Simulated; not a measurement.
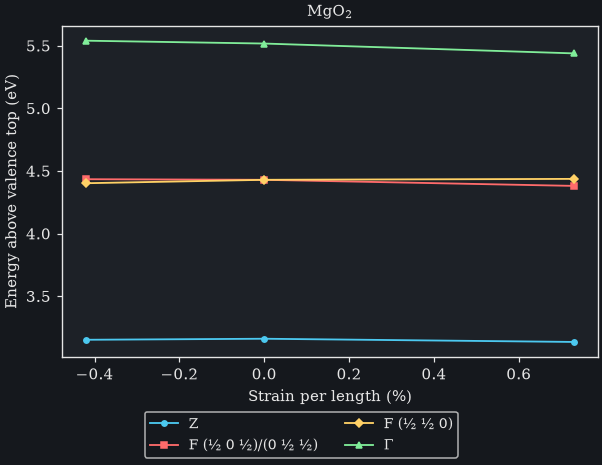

Lowest conduction level at each named k point, counted from the valence-band top at Z.

System: MgO$_{2}$, space group R-3m (No. 166), 3 atoms in the primitive cell, relaxed with r2SCAN; unstrained, a = 3.157 Å, c = 10.386 Å (hexagonal axes). The cell is strained along x with the other two lengths held, and the atoms are relaxed again with r2SCAN. Points keep the names of the unstrained cell; those that the strain makes unlike carry their reduced coordinates. Computed with an electronic-structure code: r2SCAN, built-in PAW set, no spin polarisation, no spin-orbit coupling, 10×10×10 k mesh, 500 eV cutoff, fixed occupations.

How does the strain split the F points of the conduction band?

Unstrained, the F points are equivalent. At +0.73 % the lowest conduction level is 4.38 eV at F (½ 0 ½)/(0 ½ ½) and 4.44 eV at F (½ ½ 0) above the valence top, a splitting of 0.06 eV, or 77 meV for each 1 % of strain on average.

Which of these conduction levels is lowest, and does that change?

The lowest is the one at Z, over the whole range, so among these points the gap stays direct.

The values:
| strain | Z (eV) | F (½ 0 ½)/(0 ½ ½) (eV) | F (½ ½ 0) (eV) | Γ (eV) |
| --- | --- | --- | --- | --- |
| −0.42 % | 3.15 | 4.43 | 4.40 | 5.54 |
| 0 % | 3.16 | 4.43 | 4.43 | 5.52 |
| +0.73 % | 3.13 | 4.38 | 4.44 | 5.44 |

The strain splits the twofold valence top at Z, and levels count from its highest part. The PAW data sets were made with another functional. LDA, GGA and most meta-GGA functionals understate gaps. The cell comes from a database of computed structures, and whether it is the stable form of this composition wasn't checked.

Cost: 3 timed runs behind this (r2SCAN single point; inputs of 3 atoms) took 2.5 to 8 s of wall time each, on 4 threads of Arm Neoverse N1 or Arm Neoverse V1. Launch command of the longest: `dft run input.yaml --threads 4 --pin off --max-ram 3686MiB --backend cpu --events-out ev --progress --plain --runs-dir out`. The hosts were shared, and the program was a development build.
